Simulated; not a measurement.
```
Ti In O
1.0
    -5.51244   -3.18261    4.84570
     5.51244   -3.18261    4.84570
     0.00000    6.36521    4.84570
Ti In O
1 15 24
Cartesian
  0.0000 0.0000 9.3654
  0.0056 3.1754 4.4881
  2.7471 -1.5925 4.4881
  -2.7527 -1.5828 4.4881
  0.0000 0.0000 12.4996
  0.0053 3.1519 7.6205
  2.7269 -1.5806 7.6205
  -2.7323 -1.5713 7.6205
  0.0000 0.0000 5.1995
  -0.0002 -3.1756 10.0542
  -2.7501 1.5880 10.0542
  2.7503 1.5877 10.0542
  0.0000 0.0000 2.0733
  0.0283 -3.2244 6.8767
  -2.8066 1.5877 6.8767
  2.7783 1.6368 6.8767
  -1.9509 -0.1674 6.0507
  3.5530 -0.1615 6.0730
  0.8143 4.5858 6.0503
  0.7909 1.3363 10.8609
  0.8304 1.7732 6.0507
  0.7619 -1.3531 10.8609
  -1.9164 -2.9962 6.0730
  3.5642 -2.9981 6.0503
  1.1204 -1.6058 6.0507
  -4.3785 -1.5877 6.0503
  -1.5527 0.0167 10.8609
  -1.6366 3.1578 6.0730
  1.7029 0.1136 8.5603
  -3.5597 0.2084 8.4619
  -0.8181 -4.5455 8.4688
  -0.8021 -1.4379 3.6361
  -0.9498 1.4180 8.5603
  4.3456 1.5643 8.4688
  1.6463 0.0243 3.6361
  1.5993 -3.1870 8.4619
  -0.7531 -1.5315 8.5603
  -0.8442 1.4136 3.6361
  1.9603 2.9785 8.4619
  -3.5275 2.9812 8.4688
```

The program warned that a starting moment wasn't kept; spin-polarised, but the moments vanished.

Method: DFT PBEsol, scalar-relativistic, plane waves, PAW.

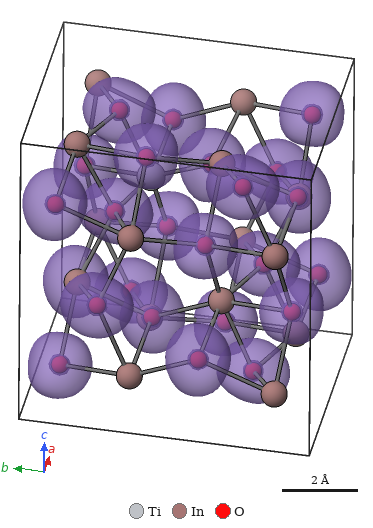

TiIn15O24 (cell with a defect). Isosurface of the ELF at 0.6 (purple), seen at an oblique angle. Only the valence region is drawn (cores and ρ < 0.01 e/Å³ removed). Sticks mark near contacts.

Q: Identify the bonds, lone pairs and shells in this picture.

A: The ELF exceeds this value in 24 regions wrapped around O (the valence shell of each), counted in one cell of 40 atoms. Regions shared between cells count once. Along the contacts the grid gives the following. Ti–O (1.89 Å): the ELF peaks at about 0.80 in the valence shell of O, 0.6 Å from its nucleus, and is about 0.25 at the midpoint; no shared electron pair shows on this line. In–O (2.12 Å): the ELF peaks at about 0.80 in the valence shell of O, 0.6 Å from its nucleus, and is about 0.20 at the midpoint (no localised pair shows between them).

Q: Does the calculation make it a metal, or give it a gap?

A: It has no gap at the Fermi level at this level of theory.

A run of the PBEsol relaxation behind this (40 atoms in its input) took 3.2 min on 8 threads of Arm Neoverse V1, with a peak memory of 2.4 GiB. Command: `dft run input.yaml --threads 8 --pin off --max-ram 16384MiB --backend cpu --events-out ev --progress --plain --runs-dir out`. The host was shared, and the program was a development build.
